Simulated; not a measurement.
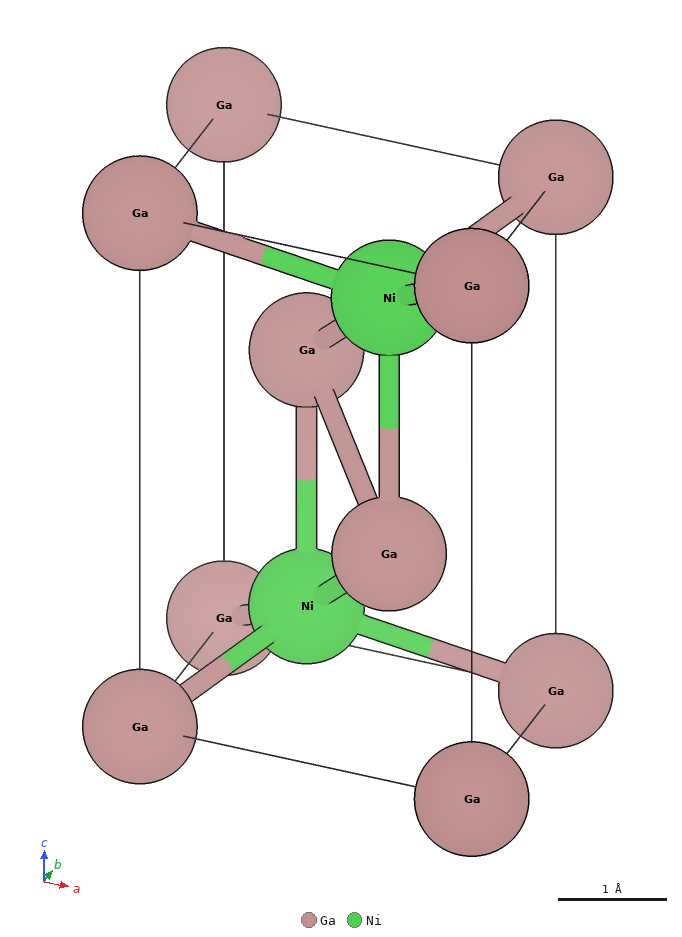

An orthographic ball-and-stick view of the structure, slightly off an axis. The box is the conventional unit cell; atoms on or close to its faces, edges and corners are drawn wherever they repeat.

The lattice constants are a = 4.077 Å, b = 4.077 Å, c = 4.917 Å, α = 90.00°, β = 90.00°, γ = 120.00°.

A stick is drawn for Ga–Ga up to 2.81 Å, Ga–Ni up to 2.75 Å, Ni–Ni up to 2.81 Å (cut-off distances).

Work out the formula from the picture.

Ga₃Ni₂. The cell holds 3 Ga, 2 Ni, counting shared atoms by their share.

Which of the 230 space groups is it?

P-3m1 (No. 164), with Ga on 1a, Ga on 2d and Ni on 2d.

In how many dimensions do the bonds extend?

The bonds build a three-dimensional framework.

Starting structure: a structure as deposited in the Crystallography Open Database. It is drawn as it came out of a relaxation with DFT PBE, scalar-relativistic, plane waves, PAW.

A run of the PBE cell relaxation behind this (5 atoms in its input) took 57 s on 2 threads of Intel Xeon Platinum 8375C (Ice Lake), with a peak memory of 0.75 GiB. The host was shared with other jobs. The program was a development build.
